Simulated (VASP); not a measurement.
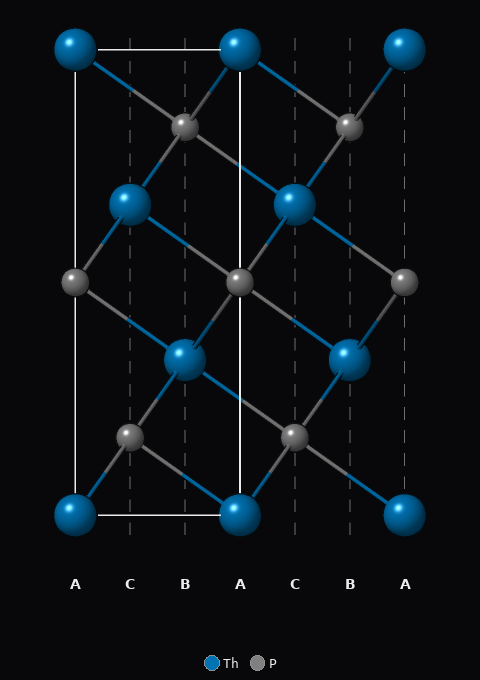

The picture looks along a close-packed row of the hexagonal mesh; [111] points upwards. The dashed lines mark the three columns A (0, 0), B (1/3, 2/3) and C (2/3, 1/3). The box is the hexagonal cell of the face-centred cubic lattice. The sequence starts with the first layer at or above the cell's origin.

ThP: the geometry relaxed with VASP Kohn-Sham DFT of a periodic cell, rSCAN, VASP PAW PBE potentials, recommended in VASP 6.6.1.

Read off the stacking sequence over one period.

Answer. Th(A) – P(C) – Th(B) – P(A) – Th(C) – P(B) (six layers in 10.16 Å).

How are the P layers alone stacked?

Answer. P layers alone: CAB, the cubic close-packed type.

Which positions between or in the P layers do the other atoms fill?

Answer. Th: three octahedral sites, counted in one hexagonal cell.

Cost: the rSCAN cell relaxation behind this (2 atoms in its input) needed 2.7 min of wall time on one MPI rank of Intel Xeon 6975P-C (Granite Rapids). Launch command: `mpirun -np 1 vasp_std > vasp.out`. The host was shared with other jobs, which can slow a run.
